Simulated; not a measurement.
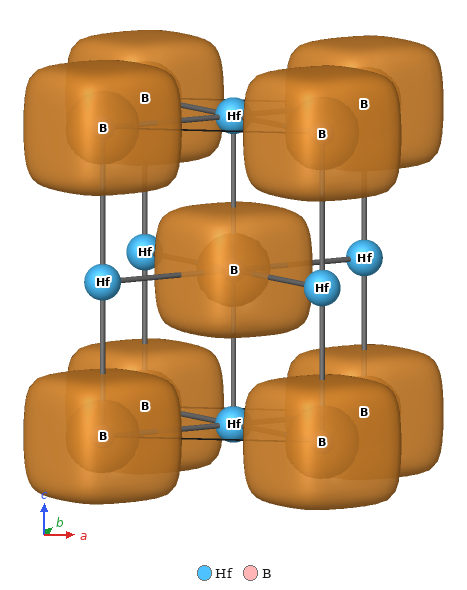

Figure 1: HfB. Isosurface of the ELF at 0.55 (orange), seen slightly off an axis. Only the valence region is drawn (cores and ρ < 0.01 e/Å³ removed). Sticks mark near contacts.

Space group I4/mmm; changed on purpose from its base cell (strain +0.015 along x and y, +0.000 along z, atoms carried along); computed pressure about 22 GPa in this cell; computed without spin polarisation.

Level of theory: DFT PBE, scalar-relativistic, plane waves, PAW.

The calculation's input:

```
crystal:
  lattice:
    - [0.0, 2.34465, 2.31]
    - [2.34465, 0.0, 2.31]
    - [2.34465, 2.34465, 0.0]
  atoms:
    - { symbol: Hf, position: [0.5, 0.5, 0.5] }
    - { symbol: B, position: [0.0, 0.0, 0.0] }
basis:
  ecutwfc: 420
kpoints:
  mp_grid: { grid: [18, 18, 18] }
hamiltonian:
  xc: pbe
scf:
  occupations: { method: gaussian, width: 0.15 }
output:
  forces: true
  stress: true
  eigenvalues: true
  write_density: true
  write_potential: true
  elf: true
  volumetric_format: npy
```

Launched as:

```sh
dft run input.yaml --threads 1 --pin off --max-ram 2560MiB --backend cpu --events-out ev --progress --plain --runs-dir out
```

Below, planes, directions and counts refer to the conventional cell (a = 3.32 Å, b = 3.32 Å, c = 4.62 Å, α = 90.00°, β = 90.00°, γ = 90.00°).

> Identify the bonds, lone pairs and shells in this picture.

The surface consists of two regions wrapped around B (the valence shell of each), counted in one cell of 4 atoms. Regions shared between cells count once.

Values along some short contacts:
Hf–B (2.31 Å): the ELF peaks at about 0.70 in the valence shell of B, 0.8 Å from its nucleus, and is about 0.25 at the midpoint.

> Does the calculation give a band gap?

It is gapless in this calculation (a metal or semimetal).

The PBE single point behind this (2 atoms in its input) needed 33 s of wall time on one thread of Arm Neoverse N1, with a peak memory of 0.45 GiB. The host was shared, so the time is rough. The program was a development build.
